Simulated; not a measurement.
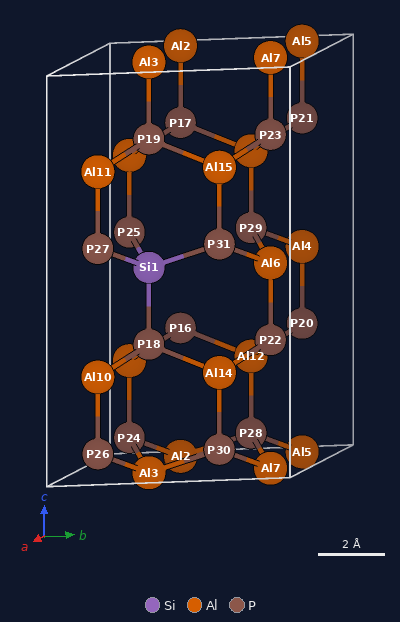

**Figure 1.** The input geometry (ball-and-stick view of the cell of the calculation, seen slightly off an axis; atoms are numbered from 1 in the order of the input). An atom can appear more than once, as a periodic image.

Geometry relaxation of Al₁₄SiP₁₆ (part 1 of 3)

Al₁₄SiP₁₆ (defect cell, 31 atoms in the cell), computed with DFT PBEsol, scalar-relativistic, plane waves, PAW, no spin polarisation.

The structure derives from a Materials Project entry. It belongs to a series of runs on one base structure; here: Si after trading places with the vacancy, charge +0, atoms relaxed. Figures and captions count atoms from 1; the log counts them from 0 in places.

What the program printed
```
Engine: dft, aarch64-unknown-linux-gnu
Pseudopotentials: kind: paw
Pseudopotential: Si, paw, valence charge 4, recommended cutoff 420 eV (normal), Si.paw
Pseudopotential: Al, paw, valence charge 3, recommended cutoff 420 eV (normal), Al.paw
Pseudopotential: P, paw, valence charge 5, recommended cutoff 420 eV (normal), P.paw
Functional definition: PBEsol
  exchange = pbesol_x
  correlation = pbesol_c
Crystal: 31 atoms, lattice volume = 654.996 Å³
Basis set: ecut = 420 eV, 12793 PW (Γ), exchange–correlation on 108×108×180 points (8 copies of the dense FFT grid, shifted against one another)
Bands: 94, of which v1, the nominal top of the filled ones, is band 63 counted from 1 (62 counted from 0)
Symmetry: 2 space group operations
Space group: Cm (ITA 8), of the structure as read, at distance tolerance 8.7e-5 Å
k-points: 6 of 8
Non-local potential: Si, projectors of the file, l = 0: 2, l = 1: 2, l = 2: 2
Non-local potential: Al, projectors of the file, l = 0: 2, l = 1: 2, l = 2: 1
Non-local potential: P, projectors of the file, l = 0: 2, l = 1: 2, l = 2: 2
PAW form: soft (Blöchl's): semilocal exchange-correlation on the pseudo side does not see the compensation charge
PAW frozen core: Si, regenerated for the run's functional, and the local potential with it (the file was generated under x = pbe(κ = 0.804, μ = 0.2195149727645171), c = pbe(β = 0.06672455060314922))
PAW frozen core: Al, regenerated for the run's functional, and the local potential with it (the file was generated under x = pbe(κ = 0.804, μ = 0.2195149727645171), c = pbe(β = 0.06672455060314922))
PAW frozen core: P, regenerated for the run's functional, and the local potential with it (the file was generated under x = pbe(κ = 0.804, μ = 0.2195149727645171), c = pbe(β = 0.06672455060314922))
PAW one-centre angular grid: Si, 110 points (default); XC on 64 Gauss nodes
PAW one-centre angular grid: Al, 110 points (default); XC on 64 Gauss nodes
PAW one-centre angular grid: P, 110 points (default); XC on 64 Gauss nodes
Initial density: superposition of atomic densities (neutral atoms: chi_scale 0, normalization atom), corrected by the library's trained network
Initial wavefunctions: pseudopotential atomic-orbital guess
Functional: x = pbesol(κ = 0.804, μ = 0.12345679012345678), c = pbesol(β = 0.046)
SCF iter   1: F=—  HF=-19818.269167 eV  |F-HF|=—  |Δ(HF+E_count)|=         —  Δρ=5.63e-3  dr2=1.27e0  ethr=1.77e-3  ⟨swp⟩=8.2  Hψ=3097  notcnv=0  defer=86
preconditioner: auto → Resta (q_TF=auto, 2.073 Å⁻¹)  ε∞=4.9  [insulator: Δε(μ)=0.141 eV  Ē_g=8.212 eV  σ=0.020 eV  W_gap=1.00  n_scr=98 (ndim 8)  ℏωp=16.3 eV  f_vac=0.000  D(μ)=0.00/eV (n_scr^D=0)  ε∞_Penn≈4.9]
SCF iter   2: F=—  HF=-19818.189361 eV  |F-HF|=—  |Δ(HF+E_count)|=   7.98e-2  Δρ=7.11e-3  dr2=1.33e0  ethr=1.01e-3  ⟨swp⟩=1.3  Hψ=656  notcnv=0  defer=129
SCF iter   3: F=—  HF=-19818.136612 eV  |F-HF|=—  |Δ(HF+E_count)|=   5.27e-2  Δρ=3.80e-3  dr2=5.43e-1  ethr=1.01e-3  ⟨swp⟩=1.7  Hψ=416  notcnv=0  defer=129
SCF iter   4: F=—  HF=-19818.117126 eV  |F-HF|=—  |Δ(HF+E_count)|=   1.95e-2  Δρ=3.47e-3  dr2=3.31e-1  ethr=4.31e-4  ⟨swp⟩=1.7  Hψ=463  notcnv=0  defer=150
SCF iter   5: F=—  HF=-19818.106058 eV  |F-HF|=—  |Δ(HF+E_count)|=   1.11e-2  Δρ=1.03e-3  dr2=2.76e-2  ethr=2.62e-4  ⟨swp⟩=1.5  Hψ=541  notcnv=0  defer=152
SCF iter   6: F=—  HF=-19818.104832 eV  |F-HF|=—  |Δ(HF+E_count)|=   1.23e-3  Δρ=6.44e-4  dr2=1.43e-2  ethr=2.19e-5  ⟨swp⟩=2.2  Hψ=692  notcnv=0  defer=152
SCF iter   7: F=—  HF=-19818.104633 eV  |F-HF|=—  |Δ(HF+E_count)|=   1.99e-4  Δρ=5.20e-4  dr2=8.88e-3  ethr=1.14e-5  ⟨swp⟩=1.0  Hψ=412  notcnv=0  defer=152
SCF iter   8: F=—  HF=-19818.104150 eV  |F-HF|=—  |Δ(HF+E_count)|=   4.83e-4  Δρ=1.61e-4  dr2=8.32e-4  ethr=7.05e-6  ⟨swp⟩=1.0  Hψ=412  notcnv=0  defer=152
SCF iter   9: F=—  HF=-19818.104144 eV  |F-HF|=—  |Δ(HF+E_count)|=   6.15e-6  Δρ=8.28e-5  dr2=1.98e-4  ethr=6.61e-7  ⟨swp⟩=2.7  Hψ=637  notcnv=0  defer=152
SCF iter  10: F=-19818.104138 eV  HF=-19818.104141 eV  |F-HF|=3.06e-6  |Δ(HF+E_count)|=   2.97e-6  Δρ=1.28e-5  dr2=3.76e-6  ethr=7.94e-9  ⟨swp⟩=25.3  Hψ=6345  notcnv=0
SCF 1 converged in 10 iterations: F = -19818.104138 eV  dr2 = 3.76e-6
  greatest PAW one-centre occupation: 0.794 electrons in one spin orbital (limit 2), on the P atom at site 28 (counted from 0), in its partial waves of l = 0
relax step   1: F+E_penalty+E_count = -19818.10413765 eV  Δ(F+E_penalty+E_count) = +0.000e0 eV  max|allowed force component| = 8.940e-1 eV/Å  Δτ_max = 0.0000 Å  (10 SCF iters, dr2 threshold 1.00e-5 eV, accepted)
Initial density: handed on by an earlier stage of this run
Initial wavefunctions: those handed on with the density
iter 1 solved again at ethr=2.51e-4 eV; its pass at ethr=3.10e-3 eV (dr2=3.17e-1 eV) is discarded
SCF iter   1: F=—  HF=-19818.433931 eV  |F-HF|=—  |Δ(HF+E_count)|=         —  Δρ=4.55e-3  dr2=3.39e-1  ethr=2.51e-4  ⟨swp⟩=1.8  Hψ=2288  notcnv=0  defer=147
preconditioner: auto → Resta (q_TF=auto, 2.073 Å⁻¹)  ε∞=4.9  [insulator: Δε(μ)=0.038 eV  Ē_g=8.226 eV  σ=0.020 eV  W_gap=0.81  n_scr=98 (ndim 8)  ℏωp=16.3 eV  f_vac=0.000  D(μ)=9.65/eV (n_scr^D=42)  ε∞_Penn≈4.9]
SCF iter   2: F=—  HF=-19818.396897 eV  |F-HF|=—  |Δ(HF+E_count)|=   3.70e-2  Δρ=2.77e-3  dr2=1.30e-1  ethr=2.51e-4  ⟨swp⟩=2.0  Hψ=470  notcnv=0  defer=147
preconditioner: auto → Kerker (q_TF=auto, 2.073 Å⁻¹)  [metal: Δε(μ)=0.012 eV  Ē_g=8.221 eV  σ=0.020 eV  W_gap=0.32  n_scr=98 (ndim 8)  ℏωp=16.3 eV  f_vac=0.000  D(μ)=36.14/eV (n_scr^D=336)]
SCF iter   3: F=—  HF=-19818.392864 eV  |F-HF|=—  |Δ(HF+E_count)|=   4.03e-3  Δρ=1.36e-3  dr2=2.64e-2  ethr=1.03e-4  ⟨swp⟩=2.2  Hψ=561  notcnv=0  defer=147
SCF iter   4: F=—  HF=-19818.391319 eV  |F-HF|=—  |Δ(HF+E_count)|=   1.55e-3  Δρ=5.11e-4  dr2=7.74e-3  ethr=2.10e-5  ⟨swp⟩=2.5  Hψ=670  notcnv=0  defer=147
SCF iter   5: F=—  HF=-19818.390991 eV  |F-HF|=—  |Δ(HF+E_count)|=   3.28e-4  Δρ=2.40e-4  dr2=1.29e-3  ethr=6.14e-6  ⟨swp⟩=2.0  Hψ=451  notcnv=0  defer=147
SCF iter   6: F=—  HF=-19818.390913 eV  |F-HF|=—  |Δ(HF+E_count)|=   7.74e-5  Δρ=7.08e-5  dr2=1.38e-4  ethr=1.03e-6  ⟨swp⟩=2.0  Hψ=550  notcnv=0  defer=147
SCF iter   7: F=-19818.390888 eV  HF=-19818.390901 eV  |F-HF|=1.36e-5  |Δ(HF+E_count)|=   1.19e-5  Δρ=1.83e-5  dr2=1.77e-5  ethr=3.96e-8  ⟨swp⟩=23.0  Hψ=6332  notcnv=0
SCF 2 converged in 7 iterations: F = -19818.390888 eV  dr2 = 1.77e-5
relax step   2: F+E_penalty+E_count = -19818.39088768 eV  Δ(F+E_penalty+E_count) = -2.868e-1 eV  max|allowed force component| = 3.901e-1 eV/Å  Δτ_max = 0.1334 Å  (7 SCF iters, dr2 threshold 5.00e-5 eV, accepted)
SCF iter   1: F=—  HF=-19818.464160 eV  |F-HF|=—  |Δ(HF+E_count)|=         —  Δρ=2.57e-3  dr2=9.20e-2  ethr=8.37e-4  ⟨swp⟩=4.0  Hψ=1185  notcnv=0  defer=147
preconditioner: auto → Resta (q_TF=auto, 2.073 Å⁻¹)  ε∞=4.9  [insulator: Δε(μ)=0.068 eV  Ē_g=8.233 eV  σ=0.020 eV  W_gap=0.98  n_scr=98 (ndim 8)  ℏωp=16.3 eV  f_vac=0.000  D(μ)=1.08/eV (n_scr^D=2)  ε∞_Penn≈4.9]
SCF iter   2: F=—  HF=-19818.447860 eV  |F-HF|=—  |Δ(HF+E_count)|=   1.63e-2  Δρ=1.22e-3  dr2=1.53e-2  ethr=7.30e-5  ⟨swp⟩=2.7  Hψ=902  notcnv=0  defer=147
SCF iter   3: F=—  HF=-19818.445591 eV  |F-HF|=—  |Δ(HF+E_count)|=   2.27e-3  Δρ=2.58e-4  dr2=5.09e-4  ethr=1.21e-5  ⟨swp⟩=2.2  Hψ=731  notcnv=0  defer=147
SCF iter   4: F=—  HF=-19818.445424 eV  |F-HF|=—  |Δ(HF+E_count)|=   1.67e-4  Δρ=9.06e-5  dr2=1.49e-4  ethr=4.04e-7  ⟨swp⟩=2.7  Hψ=838  notcnv=0  defer=147
iter 5 did not close the SCF: its close was put off for the readings that it lacked (scf_convergence_deferred on its scf_iter line)
SCF iter   5: F=-19818.445406 eV  HF=-19818.445408 eV  |F-HF|=2.58e-6  |Δ(HF+E_count)|=   1.59e-5  Δρ=2.28e-5  dr2=6.58e-6  ethr=1.18e-7  ⟨swp⟩=2.0  Hψ=604  notcnv=0  defer=147
SCF iter   6: F=-19818.445405 eV  HF=-19818.445409 eV  |F-HF|=4.68e-6  |Δ(HF+E_count)|=   9.03e-7  Δρ=1.42e-5  dr2=5.57e-6  ethr=5.23e-9  ⟨swp⟩=21.3  Hψ=6199  notcnv=0
SCF 3 converged in 6 iterations: F = -19818.445405 eV  dr2 = 5.57e-6
  greatest PAW one-centre occupation: 0.795 electrons in one spin orbital (limit 2), on the P atom at site 28 (counted from 0), in its partial waves of l = 0
relax step   3: F+E_penalty+E_count = -19818.44540455 eV  Δ(F+E_penalty+E_count) = -5.452e-2 eV  max|allowed force component| = 1.075e-1 eV/Å  Δτ_max = 0.0690 Å  (6 SCF iters, dr2 threshold 9.51e-6 eV, accepted)
SCF iter   1: F=—  HF=-19818.463982 eV  |F-HF|=—  |Δ(HF+E_count)|=         —  Δρ=1.91e-3  dr2=2.65e-2  ethr=5.69e-4  ⟨swp⟩=3.8  Hψ=1222  notcnv=0  defer=146
preconditioner: auto → Resta (q_TF=auto, 2.073 Å⁻¹)  ε∞=4.9  [insulator: Δε(μ)=0.116 eV  Ē_g=8.227 eV  σ=0.020 eV  W_gap=1.00  n_scr=98 (ndim 8)  ℏωp=16.3 eV  f_vac=0.000  D(μ)=0.00/eV (n_scr^D=0)  ε∞_Penn≈4.9]
SCF iter   2: F=—  HF=-19818.459315 eV  |F-HF|=—  |Δ(HF+E_count)|=   4.67e-3  Δρ=1.06e-3  dr2=8.02e-3  ethr=2.10e-5  ⟨swp⟩=2.0  Hψ=869  notcnv=0  defer=146
SCF iter   3: F=—  HF=-19818.458063 eV  |F-HF|=—  |Δ(HF+E_count)|=   1.25e-3  Δρ=1.76e-4  dr2=3.77e-4  ethr=6.36e-6  ⟨swp⟩=2.2  Hψ=700  notcnv=0  defer=146
SCF iter   4: F=—  HF=-19818.457916 eV  |F-HF|=—  |Δ(HF+E_count)|=   1.47e-4  Δρ=4.99e-5  dr2=2.30e-5  ethr=2.99e-7  ⟨swp⟩=2.5  Hψ=688  notcnv=0  defer=146
SCF iter   5: F=—  HF=-19818.457919 eV  |F-HF|=—  |Δ(HF+E_count)|=   2.95e-6  Δρ=1.46e-5  dr2=2.86e-6  ethr=1.82e-8  ⟨swp⟩=2.2  Hψ=778  notcnv=0  defer=146
SCF iter   6: F=-19818.457919 eV  HF=-19818.457919 eV  |F-HF|=1.89e-7  |Δ(HF+E_count)|=   1.13e-8  Δρ=3.78e-6  dr2=3.39e-7  ethr=6.95e-10  ⟨swp⟩=22.7  Hψ=5623  notcnv=0
SCF 4 converged in 6 iterations: F = -19818.457919 eV  dr2 = 3.39e-7
relax step   4: F+E_penalty+E_count = -19818.45791882 eV  Δ(F+E_penalty+E_count) = -1.251e-2 eV  max|allowed force component| = 9.555e-2 eV/Å  Δτ_max = 0.0701 Å  (6 SCF iters, dr2 threshold 8.76e-7 eV, accepted)
SCF iter   1: F=—  HF=-19818.462169 eV  |F-HF|=—  |Δ(HF+E_count)|=         —  Δρ=5.06e-4  dr2=2.62e-3  ethr=1.81e-5  ⟨swp⟩=4.0  Hψ=1192  notcnv=0  defer=146
preconditioner: auto → Resta (q_TF=auto, 2.073 Å⁻¹)  ε∞=4.9  [insulator: Δε(μ)=0.108 eV  Ē_g=8.221 eV  σ=0.020 eV  W_gap=1.00  n_scr=98 (ndim 8)  ℏωp=16.3 eV  f_vac=0.000  D(μ)=0.01/eV (n_scr^D=0)  ε∞_Penn≈4.9]
SCF iter   2: F=—  HF=-19818.461718 eV  |F-HF|=—  |Δ(HF+E_count)|=   4.52e-4  Δρ=2.73e-4  dr2=6.27e-4  ethr=2.08e-6  ⟨swp⟩=2.0  Hψ=865  notcnv=0  defer=146
SCF iter   3: F=—  HF=-19818.461529 eV  |F-HF|=—  |Δ(HF+E_count)|=   1.89e-4  Δρ=4.54e-5  dr2=2.56e-5  ethr=4.98e-7  ⟨swp⟩=2.0  Hψ=698  notcnv=0  defer=146
SCF iter   4: F=—  HF=-19818.461527 eV  |F-HF|=—  |Δ(HF+E_count)|=   2.24e-6  Δρ=1.40e-5  dr2=2.13e-6  ethr=2.03e-8  ⟨swp⟩=2.0  Hψ=633  notcnv=0  defer=146
iter 5 did not close the SCF: its close was put off for the readings that it lacked (scf_convergence_deferred on its scf_iter line)
SCF iter   5: F=-19818.461527 eV  HF=-19818.461527 eV  |F-HF|=2.81e-8  |Δ(HF+E_count)|=   2.89e-7  Δρ=3.78e-6  dr2=1.80e-7  ethr=1.69e-9  ⟨swp⟩=2.0  Hψ=795  notcnv=0  defer=146
SCF iter   6: F=-19818.461527 eV  HF=-19818.461527 eV  |F-HF|=7.05e-9  |Δ(HF+E_count)|=   2.76e-8  Δρ=1.28e-6  dr2=2.04e-8  ethr=1.43e-10  ⟨swp⟩=17.8  Hψ=5071  notcnv=0
SCF 5 converged in 6 iterations: F = -19818.461527 eV  dr2 = 2.04e-8
relax step   5: F+E_penalty+E_count = -19818.46152695 eV  Δ(F+E_penalty+E_count) = -3.608e-3 eV  max|allowed force component| = 2.350e-2 eV/Å  Δτ_max = 0.0147 Å  (6 SCF iters, dr2 threshold 6.93e-7 eV, accepted)
SCF iter   1: F=—  HF=-19818.461275 eV  |F-HF|=—  |Δ(HF+E_count)|=         —  Δρ=5.59e-4  dr2=1.81e-3  ethr=2.45e-5  ⟨swp⟩=4.0  Hψ=1188  notcnv=0  defer=146
preconditioner: auto → Resta (q_TF=auto, 2.073 Å⁻¹)  ε∞=4.9  [insulator: Δε(μ)=0.111 eV  Ē_g=8.221 eV  σ=0.020 eV  W_gap=1.00  n_scr=98 (ndim 8)  ℏωp=16.3 eV  f_vac=0.000  D(μ)=0.01/eV (n_scr^D=0)  ε∞_Penn≈4.9]
SCF iter   2: F=—  HF=-19818.460950 eV  |F-HF|=—  |Δ(HF+E_count)|=   3.24e-4  Δρ=3.12e-4  dr2=5.42e-4  ethr=1.44e-6  ⟨swp⟩=2.0  Hψ=870  notcnv=0  defer=146
SCF iter   3: F=—  HF=-19818.460874 eV  |F-HF|=—  |Δ(HF+E_count)|=   7.69e-5  Δρ=3.38e-5  dr2=1.09e-5  ethr=4.30e-7  ⟨swp⟩=2.2  Hψ=707  notcnv=0  defer=146
SCF iter   4: F=—  HF=-19818.460775 eV  |F-HF|=—  |Δ(HF+E_count)|=   9.85e-5  Δρ=1.11e-5  dr2=9.74e-7  ethr=8.66e-9  ⟨swp⟩=2.2  Hψ=792  notcnv=0  defer=146
SCF iter   5: F=—  HF=-19818.460775 eV  |F-HF|=—  |Δ(HF+E_count)|=   1.57e-7  Δρ=2.85e-6  dr2=1.10e-7  ethr=7.73e-10  ⟨swp⟩=2.7  Hψ=734  notcnv=0  defer=146
SCF iter   6: F=-19818.460775 eV  HF=-19818.460775 eV  |F-HF|=1.66e-9  |Δ(HF+E_count)|=   2.14e-8  Δρ=8.20e-7  dr2=7.08e-9  ethr=7.94e-11  ⟨swp⟩=19.2  Hψ=4817  notcnv=0
SCF 6 converged in 6 iterations: F = -19818.460775 eV  dr2 = 7.08e-9
relax step   6: F+E_penalty+E_count = -19818.46077524 eV  Δ(F+E_penalty+E_count) = +7.517e-4 eV  max|allowed force component| = 3.107e-2 eV/Å  Δτ_max = 0.0126 Å  (6 SCF iters, rejected (line search))
SCF iter   1: F=—  HF=-19818.462304 eV  |F-HF|=—  |Δ(HF+E_count)|=         —  Δρ=5.19e-4  dr2=1.94e-3  ethr=1.03e-5  ⟨swp⟩=3.7  Hψ=1167  notcnv=0  defer=151
preconditioner: auto → Resta (q_TF=auto, 2.073 Å⁻¹)  ε∞=4.9  [insulator: Δε(μ)=0.112 eV  Ē_g=8.221 eV  σ=0.020 eV  W_gap=1.00  n_scr=98 (ndim 8)  ℏωp=16.3 eV  f_vac=0.000  D(μ)=0.01/eV (n_scr^D=0)  ε∞_Penn≈4.9]
SCF iter   2: F=—  HF=-19818.462062 eV  |F-HF|=—  |Δ(HF+E_count)|=   2.42e-4  Δρ=2.76e-4  dr2=4.24e-4  ethr=1.54e-6  ⟨swp⟩=2.0  Hψ=867  notcnv=0  defer=151
SCF iter   3: F=—  HF=-19818.462008 eV  |F-HF|=—  |Δ(HF+E_count)|=   5.44e-5  Δρ=4.69e-5  dr2=3.26e-5  ethr=3.36e-7  ⟨swp⟩=2.7  Hψ=805  notcnv=0  defer=151
SCF iter   4: F=—  HF=-19818.461910 eV  |F-HF|=—  |Δ(HF+E_count)|=   9.84e-5  Δρ=1.12e-5  dr2=9.21e-7  ethr=2.59e-8  ⟨swp⟩=2.7  Hψ=640  notcnv=0  defer=151
iter 5 did not close the SCF: its close was put off for the readings that it lacked (scf_convergence_deferred on its scf_iter line)
SCF iter   5: F=-19818.461910 eV  HF=-19818.461910 eV  |F-HF|=4.74e-8  |Δ(HF+E_count)|=   1.41e-7  Δρ=2.27e-6  dr2=9.69e-8  ethr=7.31e-10  ⟨swp⟩=2.2  Hψ=733  notcnv=0  defer=151
SCF iter   6: F=-19818.461910 eV  HF=-19818.461910 eV  |F-HF|=7.57e-10  |Δ(HF+E_count)|=   9.99e-9  Δρ=5.66e-7  dr2=4.70e-9  ethr=7.69e-11  ⟨swp⟩=16.7  Hψ=4945  notcnv=0
SCF 7 converged in 6 iterations: F = -19818.461910 eV  dr2 = 4.70e-9
relax step   7: F+E_penalty+E_count = -19818.46190967 eV  Δ(F+E_penalty+E_count) = -3.827e-4 eV  max|allowed force component| = 9.981e-3 eV/Å  Δτ_max = 0.0062 Å  (6 SCF iters, accepted)
```

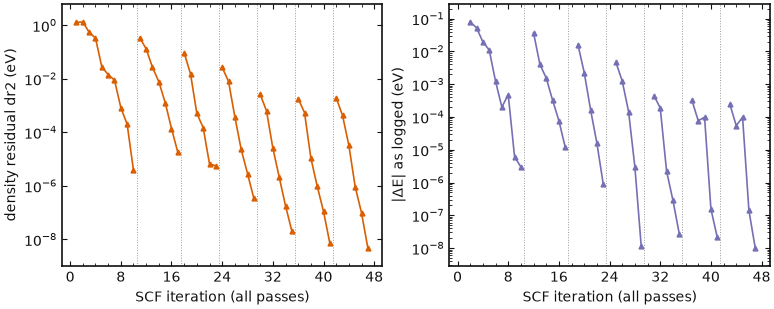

**Figure 2.** Convergence of the self-consistent field: density residual dr2 and size of the energy change against the SCF iteration. The dotted lines part the SCF passes of the relaxation: geometry steps, rejected trials and re-solves on a re-selected basis. The 7 passes take 6 to 10 iterations each, 47 in all.

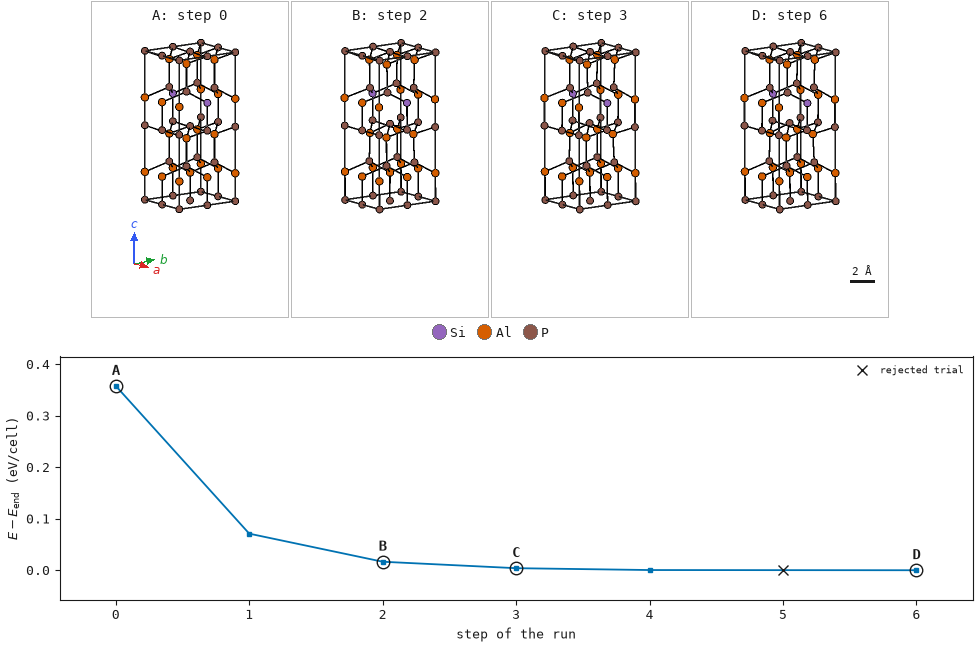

**Figure 3.** Frames of the relaxation (ball-and-stick view of the cell of the calculation (origin shifted), seen slightly off an axis) above the curves, on which the letters mark them (the first geometry is step 0 here and step 1 in the log).

Run time: a run of the PBEsol relaxation behind this (31 atoms in its input) needed 16 s of wall time on 4 threads of AMD EPYC 9R45 (Zen 5), with a peak memory of 1.9 GiB. Launch command: `dft run input.yaml --threads 4 --pin off --max-ram 8192MiB --backend cpu --events-out ev --progress --plain --runs-dir out`. The host was shared, and the program was a development build.
